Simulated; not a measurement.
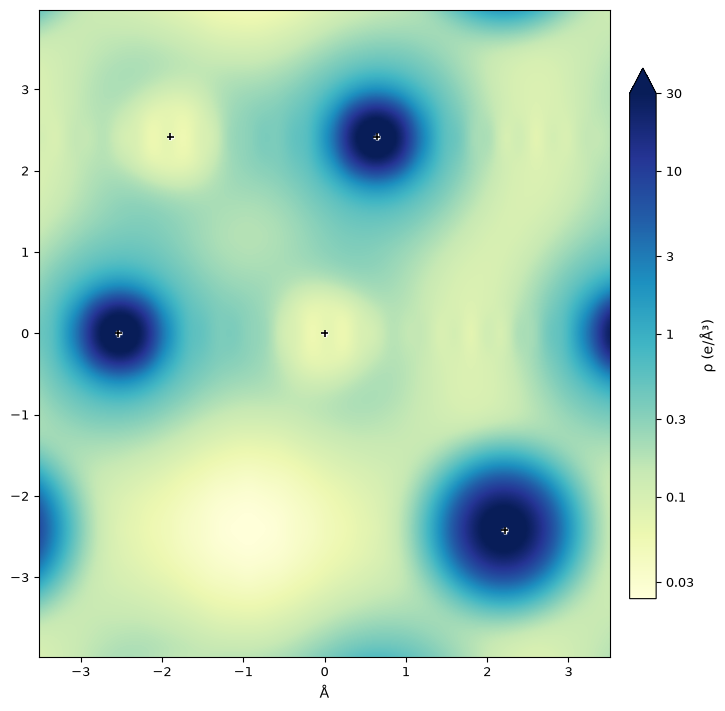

The valence electron density on a plane through atoms (crosses mark nuclei in the plane).

All numbers below come from DFT, PAW plane waves, PBE.

Candidates:
A. PtPb, a = 4.30 Å, b = 4.30 Å, c = 5.52 Å, α = 90.00°, β = 90.00°, γ = 120.00°. Space group P6₃/mmc; computed pressure about 11 GPa in this cell.
B. TlBiSe2, a = 4.32 Å, b = 4.32 Å, c = 22.88 Å, α = 90.00°, β = 90.00°, γ = 120.00°. Space group R-3m; built by placing these elements on a known structure type.
C. LuAl2Ge2, a = 4.19 Å, b = 4.19 Å, c = 6.33 Å, α = 90.00°, β = 90.00°, γ = 120.00°. Space group P-3m1; computed pressure about 5 GPa in this cell; computed without spin polarisation.

Q: Which candidate gave the map?

A: Candidate C: LuAl2Ge2 on the (110) plane of the conventional cell, which holds Al, Lu and Ge. Al–Ge (2.50 Å): the density is about 0.38 e/Å³ at the midpoint.

Run times: 3 timed runs behind this (inputs of 4 to 5 atoms) needed 18 to 78 s of wall time each, on 2 threads of AMD EPYC 7R43 (Zen 3) or Arm Neoverse V1. The hosts were shared with other jobs. The program was a development build.
